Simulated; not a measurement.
Single-point calculation, with input and output: Zr$_{16}$SiO$_{32}$ (part 2 of 2)

Continued. System: Zr$_{16}$SiO$_{32}$ (defect cell, 49 atoms in the cell). Method: DFT PBE, scalar-relativistic, plane waves, PAW, spin-polarised; cutoff 420 eV, 2×2×2 k-mesh, Gaussian smearing of 0.05 eV, collinear spins. The structure derives from an entry of the Crystallography Open Database.

## Output, continued
```
  k-point 0 ↑: bands = ["-36.8510", "-36.6759", "-36.6627", "-36.6407", "-36.6281", "-36.6197", "-36.6129", "-36.5706", "-36.5620", "-36.5383", "-36.5017", "-36.4640", "-36.4347", "-36.4099", "-36.1125", "-36.0201", "-15.3554", "-15.2670", "-15.2371", "-15.2262", "-15.1778", "-15.1381", "-15.1220", "-15.1041", "-15.0782", "-15.0706", "-15.0294", "-14.9940", "-14.9889", "-14.9761", "-14.9556", "-14.9433", "-14.9272", "-14.9096", "-14.8873", "-14.8522", "-14.8438", "-14.8076", "-14.7898", "-14.7736",
      "-14.7525", "-14.7307", "-14.7181", "-14.6925", "-14.6773", "-14.6482", "-14.6359", "-14.6300", "-14.6095", "-14.6029", "-14.5807", "-14.5762", "-14.5475", "-14.5341", "-14.5290", "-14.5170", "-14.4920", "-14.4177", "-14.3732", "-14.3106", "-14.2708", "-14.2095", "-14.1624", "-14.0895", "-7.0877", "-6.4343", "-6.3373", "-5.9621", "-5.8832", "-5.8485", "-5.8369", "-5.7946", "-5.7653", "-5.7241", "-5.6989", "-5.6612", "-5.6391", "-5.5814", "-5.5199", "-5.5051",
      "-5.5009", "-5.4135", "-5.1925", "-5.1530", "-5.0917", "-5.0419", "-4.9964", "-4.9801", "-4.9715", "-4.9516", "-4.9223", "-4.8589", "-4.8337", "-4.7669", "-4.6759", "-4.5667", "4.4217", "5.6591", "5.7521", "6.1429", "6.2410", "6.2752", "6.3157", "6.3920", "6.4368", "6.4913", "6.5096", "6.5404", "6.6086", "6.6426", "6.6559", "6.6843", "6.7110", "6.7665", "6.8566", "6.8713", "6.8837", "6.8910", "7.0206", "7.0997",
      "7.1204", "7.1506", "7.1846", "7.2090", "7.2529", "7.2872", "7.4254", "7.4788", "7.4898", "7.5670", "7.7085", "7.7382", "7.8447", "7.8844", "7.9256", "7.9714", "7.9914", "8.0414", "8.0974", "8.1568", "8.2055", "8.2315", "8.2921", "8.3343", "8.3908", "8.3950", "8.4674", "8.5100", "8.6556", "8.6932", "8.7792", "8.8000", "8.8720", "8.8920", "8.9105", "9.0050", "9.0256", "9.0586", "9.0977", "9.1426",
      "9.1481", "9.1957", "9.2579", "9.3099", "9.3274", "9.3652", "9.3743", "9.4310", "9.4807", "9.5344", "9.5568", "9.5615", "9.6528", "9.6768", "9.7042", "9.7631", "9.8136", "9.8833", "9.9146", "9.9293", "9.9746", "10.0103", "10.0660", "10.1370", "10.1784", "10.2138", "10.2426", "10.3560", "10.3835", "10.4131", "10.5831", "10.7367", "12.5662", "13.2682", "14.6293", "14.8748", "14.9319", "15.0874", "15.1660", "15.2348",
      "15.2704", "15.3660", "15.3919", "15.4804", "15.5362", "15.5741", "15.6866", "15.7521", "15.7936", "15.8513", "15.9078", "15.9375", "15.9776", "16.1043", "16.1153", "16.1844", "16.2861", "16.2920", "16.3771", "16.4516", "16.4725", "16.4992", "16.5591", "16.6219", "16.6383", "16.6670", "16.7486", "16.7861", "16.8469", "16.9578", "17.0179", "17.1237", "17.1730", "17.3367", "17.4169", "17.4649", "17.5320", "17.6348", "17.7201", "17.7470",
      "17.8067", "17.8855", "17.9452", "17.9752"]
  k-point 1 ↑: bands = ["-36.8510", "-36.6756", "-36.6628", "-36.6404", "-36.6289", "-36.6196", "-36.6129", "-36.5706", "-36.5621", "-36.5383", "-36.5016", "-36.4640", "-36.4347", "-36.4099", "-36.1125", "-36.0201", "-15.3358", "-15.2580", "-15.2285", "-15.2025", "-15.1769", "-15.1548", "-15.1313", "-15.1183", "-15.1132", "-15.0909", "-15.0609", "-15.0382", "-15.0122", "-14.9949", "-14.9531", "-14.9469", "-14.9049", "-14.8823", "-14.8546", "-14.8528", "-14.8211", "-14.7929", "-14.7554", "-14.7339",
      "-14.7274", "-14.7218", "-14.6943", "-14.6867", "-14.6781", "-14.6572", "-14.6395", "-14.6361", "-14.6149", "-14.6064", "-14.5905", "-14.5711", "-14.5689", "-14.5553", "-14.5305", "-14.5156", "-14.5037", "-14.4235", "-14.3718", "-14.3113", "-14.2736", "-14.2129", "-14.1661", "-14.0923", "-6.9573", "-6.4835", "-6.2676", "-6.2369", "-5.9154", "-5.8566", "-5.8137", "-5.7647", "-5.7447", "-5.7042", "-5.6957", "-5.6824", "-5.6500", "-5.6038", "-5.5782", "-5.5647",
      "-5.5343", "-5.4736", "-5.1151", "-5.0265", "-5.0175", "-4.9999", "-4.9832", "-4.9118", "-4.9066", "-4.8869", "-4.8697", "-4.8541", "-4.8268", "-4.7963", "-4.7739", "-4.6901", "4.4509", "5.8420", "5.9658", "6.0553", "6.0948", "6.2149", "6.2413", "6.2609", "6.3037", "6.3456", "6.3966", "6.4179", "6.4651", "6.4995", "6.6176", "6.6780", "6.7551", "6.7902", "6.8629", "6.9239", "6.9675", "7.0235", "7.0465", "7.0552",
      "7.1675", "7.2276", "7.2335", "7.2654", "7.3897", "7.4045", "7.4796", "7.5151", "7.5278", "7.5670", "7.6732", "7.7328", "7.7615", "7.8448", "7.9044", "7.9134", "7.9595", "8.0263", "8.0572", "8.1262", "8.2010", "8.2967", "8.3742", "8.4442", "8.5657", "8.6109", "8.6353", "8.6533", "8.6856", "8.7612", "8.7856", "8.8214", "8.8270", "8.8470", "8.9075", "8.9134", "8.9245", "9.0036", "9.0577", "9.0958",
      "9.1762", "9.1857", "9.2593", "9.2767", "9.3064", "9.3761", "9.4397", "9.4664", "9.4780", "9.4991", "9.5701", "9.5974", "9.6100", "9.6730", "9.7104", "9.7893", "9.8303", "9.8604", "9.8875", "9.9131", "9.9328", "9.9745", "10.0053", "10.0800", "10.1939", "10.2215", "10.2394", "10.2639", "10.2986", "10.3712", "10.5437", "10.6895", "12.5954", "13.3281", "14.8400", "14.9466", "15.0401", "15.0727", "15.1196", "15.1456",
      "15.2170", "15.3324", "15.4580", "15.4845", "15.5211", "15.6031", "15.6691", "15.7193", "15.7591", "15.8792", "15.9209", "15.9507", "16.0171", "16.0273", "16.0777", "16.1945", "16.2174", "16.2299", "16.3018", "16.3178", "16.4113", "16.4459", "16.5024", "16.5846", "16.6414", "16.7489", "16.7868", "16.9109", "16.9683", "16.9967", "17.0272", "17.0809", "17.1956", "17.3720", "17.5047", "17.5735", "17.6163", "17.6613", "17.7184", "17.7932",
      "17.8083", "17.8501", "17.9309", "17.9700"]
  k-point 2 ↑: bands = ["-36.8510", "-36.6747", "-36.6641", "-36.6386", "-36.6289", "-36.6206", "-36.6133", "-36.5718", "-36.5609", "-36.5387", "-36.5012", "-36.4642", "-36.4345", "-36.4099", "-36.1125", "-36.0201", "-15.3295", "-15.2536", "-15.2323", "-15.2186", "-15.1785", "-15.1725", "-15.1205", "-15.1060", "-15.0901", "-15.0861", "-15.0701", "-15.0404", "-15.0242", "-15.0036", "-14.9761", "-14.9599", "-14.9037", "-14.8794", "-14.8303", "-14.8194", "-14.8097", "-14.7848", "-14.7824", "-14.7544",
      "-14.7291", "-14.7180", "-14.7114", "-14.6882", "-14.6579", "-14.6503", "-14.6388", "-14.6245", "-14.6086", "-14.6074", "-14.5912", "-14.5779", "-14.5524", "-14.5499", "-14.5380", "-14.5151", "-14.4788", "-14.4426", "-14.3946", "-14.3190", "-14.2711", "-14.2146", "-14.1675", "-14.0914", "-6.9333", "-6.4212", "-6.3055", "-6.1783", "-6.1059", "-5.9737", "-5.7715", "-5.7529", "-5.7271", "-5.6987", "-5.6654", "-5.6536", "-5.6133", "-5.5860", "-5.5503", "-5.5177",
      "-5.4950", "-5.4642", "-5.1732", "-5.1336", "-5.0526", "-5.0141", "-5.0006", "-4.9880", "-4.9246", "-4.8918", "-4.8559", "-4.8221", "-4.7712", "-4.7564", "-4.7206", "-4.6662", "4.4326", "5.9567", "6.0604", "6.1363", "6.2078", "6.2576", "6.2784", "6.2916", "6.3392", "6.3642", "6.4009", "6.4180", "6.5139", "6.5374", "6.5754", "6.6371", "6.6791", "6.7269", "6.7648", "6.8245", "6.8820", "6.9452", "6.9823", "7.0298",
      "7.0983", "7.1372", "7.1826", "7.2853", "7.3585", "7.3815", "7.4250", "7.4559", "7.5100", "7.5808", "7.6249", "7.6579", "7.7112", "7.7864", "7.9387", "8.0301", "8.0755", "8.1412", "8.1649", "8.2344", "8.2824", "8.3261", "8.3695", "8.4088", "8.4823", "8.5192", "8.5971", "8.6500", "8.7054", "8.7442", "8.8122", "8.8351", "8.8432", "8.9001", "8.9097", "8.9199", "8.9872", "9.0397", "9.0809", "9.1207",
      "9.1603", "9.2080", "9.2222", "9.2482", "9.2886", "9.3892", "9.3958", "9.4295", "9.4681", "9.4873", "9.4960", "9.5603", "9.5891", "9.6202", "9.6899", "9.7300", "9.7936", "9.8063", "9.8920", "9.9359", "9.9916", "10.0368", "10.0730", "10.1598", "10.1835", "10.2378", "10.2732", "10.3703", "10.4054", "10.4657", "10.5180", "10.5473", "12.6057", "13.2474", "14.7541", "14.8436", "15.0704", "15.0812", "15.1462", "15.2200",
      "15.3183", "15.3664", "15.4179", "15.4768", "15.5867", "15.6175", "15.6900", "15.7217", "15.7701", "15.8151", "15.8868", "15.9525", "15.9763", "16.0292", "16.0975", "16.1897", "16.2479", "16.2775", "16.3318", "16.3460", "16.3985", "16.5015", "16.5743", "16.5931", "16.6462", "16.7292", "16.7503", "16.8733", "16.9742", "16.9852", "17.1169", "17.1311", "17.1708", "17.2777", "17.3720", "17.4383", "17.5332", "17.6119", "17.7074", "17.7381",
      "17.7796", "17.8646", "17.9342", "17.9699"]
  k-point 7 ↓: bands = ["-36.8509", "-36.6749", "-36.6633", "-36.6383", "-36.6302", "-36.6204", "-36.6132", "-36.5720", "-36.5609", "-36.5384", "-36.5014", "-36.4640", "-36.4348", "-36.4098", "-36.1125", "-36.0201", "-15.3373", "-15.2888", "-15.2256", "-15.2246", "-15.2075", "-15.1451", "-15.1424", "-15.1105", "-15.0903", "-15.0709", "-15.0469", "-15.0097", "-14.9912", "-14.9675", "-14.9410", "-14.9242", "-14.9168", "-14.9010", "-14.8749", "-14.8638", "-14.8398", "-14.8181", "-14.7664", "-14.7486",
      "-14.7268", "-14.7217", "-14.6884", "-14.6786", "-14.6643", "-14.6427", "-14.6380", "-14.6158", "-14.5979", "-14.5916", "-14.5866", "-14.5803", "-14.5713", "-14.5547", "-14.5429", "-14.5253", "-14.5118", "-14.4044", "-14.3883", "-14.3171", "-14.2884", "-14.2132", "-14.1680", "-14.0950", "-6.8526", "-6.4527", "-6.1827", "-6.0834", "-6.0391", "-5.9999", "-5.9405", "-5.8584", "-5.8459", "-5.8043", "-5.7751", "-5.6767", "-5.6217", "-5.5958", "-5.5548", "-5.4788",
      "-5.4488", "-5.3829", "-5.2258", "-5.0956", "-5.0403", "-5.0002", "-4.9895", "-4.9224", "-4.9141", "-4.8798", "-4.8434", "-4.8015", "-4.7789", "-4.7487", "-4.6958", "-4.6408", "4.4303", "5.7755", "5.8986", "6.0354", "6.1386", "6.1923", "6.3185", "6.3358", "6.4183", "6.4360", "6.4747", "6.5113", "6.5930", "6.6348", "6.6863", "6.7175", "6.7303", "6.7663", "6.8677", "6.9038", "6.9593", "7.0127", "7.0346", "7.0928",
      "7.1035", "7.1805", "7.2004", "7.2559", "7.2915", "7.3293", "7.3816", "7.4085", "7.4742", "7.5504", "7.6222", "7.6464", "7.7366", "7.7704", "7.9048", "8.0047", "8.0189", "8.0756", "8.0892", "8.1654", "8.1707", "8.2086", "8.2610", "8.3458", "8.3756", "8.4050", "8.4550", "8.5680", "8.6119", "8.6520", "8.6947", "8.7210", "8.7856", "8.8109", "8.8749", "8.9585", "9.0152", "9.1525", "9.1803", "9.2032",
      "9.2288", "9.2346", "9.2497", "9.2624", "9.2999", "9.3563", "9.4186", "9.4303", "9.5209", "9.5408", "9.6074", "9.6556", "9.6748", "9.7131", "9.7614", "9.7798", "9.8217", "9.9140", "9.9553", "9.9974", "10.0032", "10.0513", "10.0764", "10.1284", "10.1405", "10.2320", "10.2944", "10.3210", "10.3841", "10.4056", "10.5133", "10.6800", "12.6513", "13.2868", "14.6420", "14.9359", "15.0374", "15.1236", "15.2491", "15.2582",
      "15.2899", "15.3646", "15.4282", "15.4499", "15.4873", "15.5128", "15.6646", "15.7026", "15.7577", "15.7854", "15.8263", "15.9492", "16.0426", "16.0855", "16.1261", "16.1993", "16.2429", "16.2667", "16.3052", "16.3613", "16.4384", "16.4627", "16.4799", "16.6760", "16.8302", "16.8456", "16.8856", "16.9500", "16.9941", "17.0375", "17.0968", "17.1442", "17.1983", "17.3002", "17.3178", "17.3329", "17.3916", "17.4548", "17.5683", "17.6210",
      "17.6982", "17.8066", "17.9060", "17.9629"]
--- Löwdin populations: 49 sites ---
  site symbol       q [e]    m [muB]
     0     Zr     10.8307     0.0000
     1     Zr     10.5657     0.0000
     2     Zr     10.5658     0.0000
     3     Zr     10.5815    -0.0000
     4     Zr     10.5853     0.0000
     5     Zr     10.5787    -0.0000
     6     Zr     10.5921     0.0000
     7     Zr     10.5877     0.0000
     8     Zr     10.5672    -0.0000
     9     Zr     10.5677    -0.0000
    10     Zr     10.8191     0.0000
    11     Zr     10.5611     0.0000
    12     Zr     10.5733     0.0000
    13     Zr     10.5934     0.0000
    14     Zr     10.5845     0.0000
    15     Zr     10.5720    -0.0000
    16      O      6.6477    -0.0000
    17      O      6.6751     0.0000
    18      O      6.6750    -0.0000
    19      O      6.6711    -0.0000
    20      O      6.6815     0.0000
    21      O      6.6915    -0.0000
    22      O      6.6750    -0.0000
    23      O      6.6931    -0.0000
    24      O      6.6843    -0.0000
    25      O      6.6864    -0.0000
    26      O      6.6623    -0.0000
    27      O      6.6966     0.0000
    28      O      6.6663    -0.0000
    29      O      6.6865    -0.0000
    30      O      6.6744    -0.0000
    31      O      6.6712    -0.0000
    32      O      6.6700    -0.0000
    33      O      6.6335     0.0000
    34      O      6.6310    -0.0000
    35      O      6.6415     0.0000
    36      O      6.6411    -0.0000
    37      O      6.6500    -0.0000
    38      O      6.6405    -0.0000
    39      O      6.6445    -0.0000
    40      O      6.6482    -0.0000
    41      O      6.6424     0.0000
    42      O      6.6431    -0.0000
    43      O      6.6347     0.0000
    44      O      6.6636    -0.0000
    45      O      6.6389    -0.0000
    46      O      6.6318     0.0000
    47      O      6.6431     0.0000
    48     Si      3.4327    -0.0000
  spilling = 0.004396 (of n_electrons = 388.000000)
--- Bader charges: 49 sites ---
  site symbol  charge [e]  shift [e]    m [muB]
     0     Zr      2.3217     0.0009     0.0000
     1     Zr      2.5927     0.0003     0.0000
     2     Zr      2.5929     0.0003     0.0000
     3     Zr      2.5806     0.0002     0.0000
     4     Zr      2.5722     0.0003     0.0000
     5     Zr      2.5822     0.0005     0.0000
     6     Zr      2.5573     0.0001     0.0000
     7     Zr      2.5826     0.0003     0.0000
     8     Zr      2.5894     0.0003     0.0000
     9     Zr      2.5816     0.0002     0.0000
    10     Zr      2.3498     0.0010     0.0000
    11     Zr      2.5934     0.0004     0.0000
    12     Zr      2.5693     0.0001     0.0000
    13     Zr      2.5816     0.0004     0.0000
    14     Zr      2.5703     0.0002     0.0000
    15     Zr      2.5840     0.0005     0.0000
    16      O     -1.3128     0.0000     0.0000
    17      O     -1.3108     0.0001     0.0000
    18      O     -1.3143     0.0001     0.0000
    19      O     -1.3274     0.0002     0.0000
    20      O     -1.3233     0.0002     0.0000
    21      O     -1.3170     0.0003     0.0000
    22      O     -1.3157     0.0002     0.0000
    23      O     -1.3245     0.0002     0.0000
    24      O     -1.3157     0.0003     0.0000
    25      O     -1.3274     0.0003     0.0000
    26      O     -1.3137     0.0001     0.0000
    27      O     -1.3218     0.0002     0.0000
    28      O     -1.3158     0.0001     0.0000
    29      O     -1.3278     0.0002     0.0000
    30      O     -1.3202     0.0002     0.0000
    31      O     -1.3183     0.0002     0.0000
    32      O     -1.4575     0.0029     0.0000
    33      O     -1.2731     0.0007     0.0000
    34      O     -1.2660     0.0005     0.0000
    35      O     -1.2665     0.0005     0.0000
    36      O     -1.2690     0.0005     0.0000
    37      O     -1.2733     0.0004     0.0000
    38      O     -1.2945     0.0001     0.0000
    39      O     -1.2683     0.0004     0.0000
    40      O     -1.2689     0.0005     0.0000
    41      O     -1.2595     0.0005     0.0000
    42      O     -1.2731     0.0003     0.0000
    43      O     -1.2697     0.0006     0.0000
    44      O     -1.4442     0.0031     0.0000
    45      O     -1.2714     0.0006     0.0000
    46      O     -1.2648     0.0005     0.0000
    47      O     -1.2712     0.0005     0.0000
    48     Si      0.9962     0.0047     0.0000
  estimated error of the sums over rays = 6.5e-4 e
```

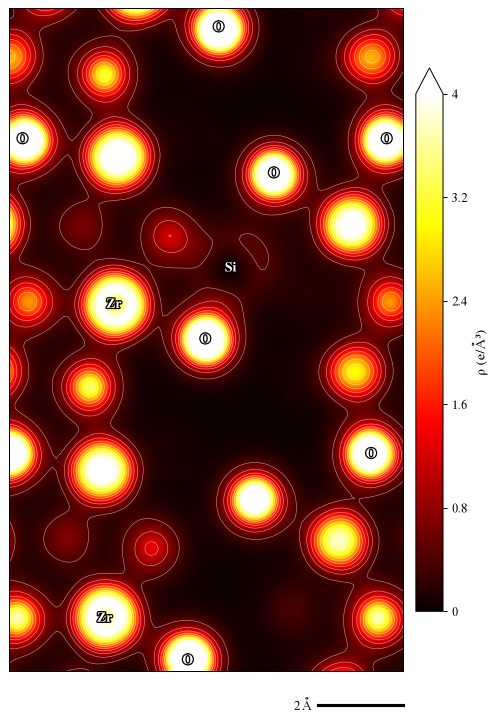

Valence charge density (pseudo) on the (101) plane of the calculation cell. The section cuts through Zr, O and Si sites. Si–O (1.79 Å): ρ is about 0.87 e/Å³ halfway. Zr–O (2.20 Å): ρ at the midpoint is about 0.54 e/Å³. Away from the nuclei the density in this plane falls to 0.02 e/Å³ at its lowest. In a PAW calculation such maps are meaningful between the atoms, not at the nuclei.

Timing: the run behind this (49 atoms in its input) took 5.6 min (wall time) on 4 threads of Intel Xeon Platinum 8259CL (Skylake/Cascade Lake), with a peak memory of 3.8 GiB. The command was `dft run input.yaml --threads 4 --pin off --max-ram 10240MiB --backend cpu --events-out ev --progress --plain --runs-dir out`. The host was shared, so the time is rough. The program was a development build.
